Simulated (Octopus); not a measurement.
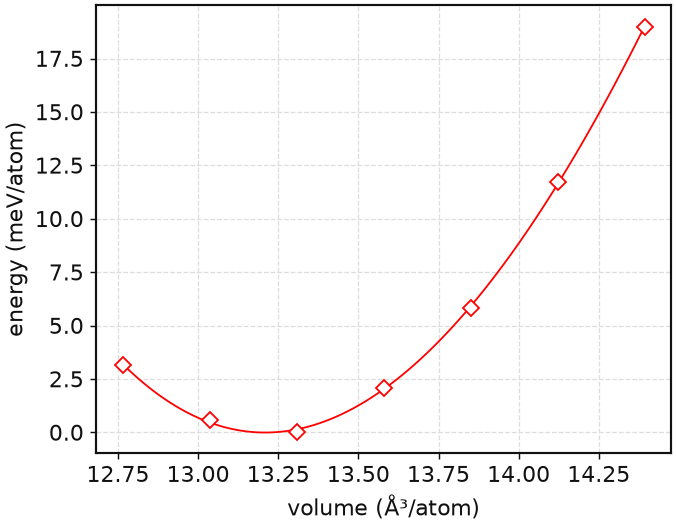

Plotted: energy against volume for CaF₂, space group Fm-3m (No. 225).

Starting cell:
```xyz
3
Lattice="0.0000 2.7310 2.7310 2.7310 0.0000 2.7310 2.7310 2.7310 0.0000" Properties=species:S:1:pos:R:3 pbc="T T T"
Ca    0.0000    0.0000    0.0000
F     4.0965    4.0965    4.0965
F     1.3655    1.3655    1.3655
```

Method: DFT on a real-space grid with pseudopotentials, no spin polarisation; energies at scaled volumes of the given cell, shape and fractions fixed, counted from the fit's minimum, third-order Birch-Murnaghan fit (Octopus 16.4). Level: PBEsol.

k mesh 8×8×8; occupations Fermi–Dirac; smearing width 0.05 eV; potentials pseudodojo_pbesol; program settings grid points 30,30,30.

This calculation gives: equilibrium volume 13.21 Å³/atom and bulk modulus 65.3 GPa.

Now F is replaced by Cl on all its sites, which gives CaCl₂ in the same structure. How do these quantities change?

The equilibrium volume rises from 13.21 to 24.03 Å³/atom (+82 %) and the bulk modulus falls from 65.3 to 39.2 GPa (−40 %).

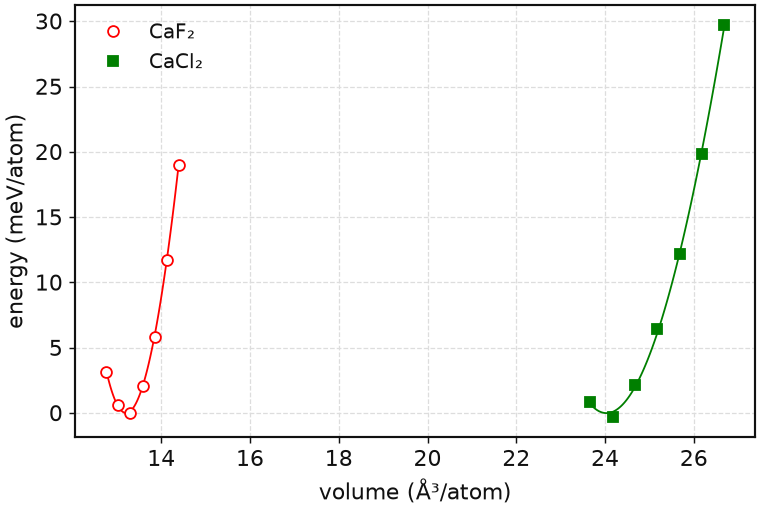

The two results together.

V0 and the bulk modulus come from third-order Birch–Murnaghan fits.

Cost: 16 timed runs behind this (PBEsol equation of state; inputs of 3 atoms) needed 4.2 to 41 min of wall time each (median 5.5 min), on one thread of Arm Neoverse V2 or Intel Xeon Platinum 8375C (Ice Lake). The hosts were shared with other jobs, which can slow a run.
